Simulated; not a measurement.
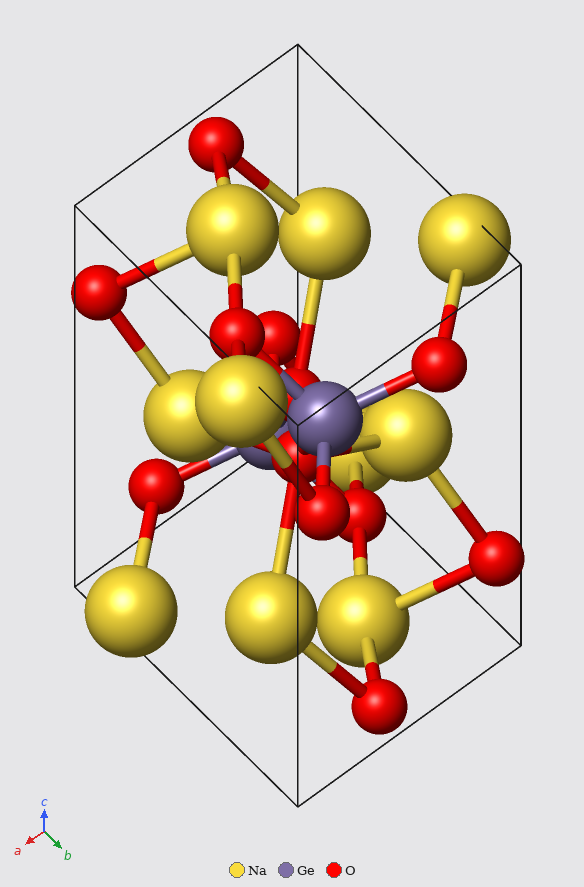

The figure gives a ball-and-stick picture of the atoms, viewed along [111]. The lines enclose the conventional unit cell; boundary atoms appear with their images.

Unit-cell dimensions: a = 5.658 Å, b = 5.664 Å, c = 8.546 Å, α = 81.35°, β = 71.36°, γ = 68.11°.

Contacts drawn as bonds: Ge–O up to 2.24 Å, Na–O up to 2.92 Å (cut-off distances).

The composition is Na$_{4}$GeO$_{4}$.

Q: What is Ge bonded to?

A: Four O in a tetrahedral arrangement at about 1.8 Å.

Q: How do the bonded atoms link up through the crystal?

A: With all bonds counted the structure is a three-dimensional framework. Leaving out the bonds to Na, what remains is separate GeO4 groups.

The model was built from a structure listed in the Materials Project. Earlier steps of the study may have refined or changed the cell and positions. The program was used for an electronic-structure calculation on it.

A run of the calculation behind this (18 atoms in its input) needed 51 s (wall time) on one thread of Intel Xeon 6975P-C (Granite Rapids). The host was shared with other jobs. The program was a development build.
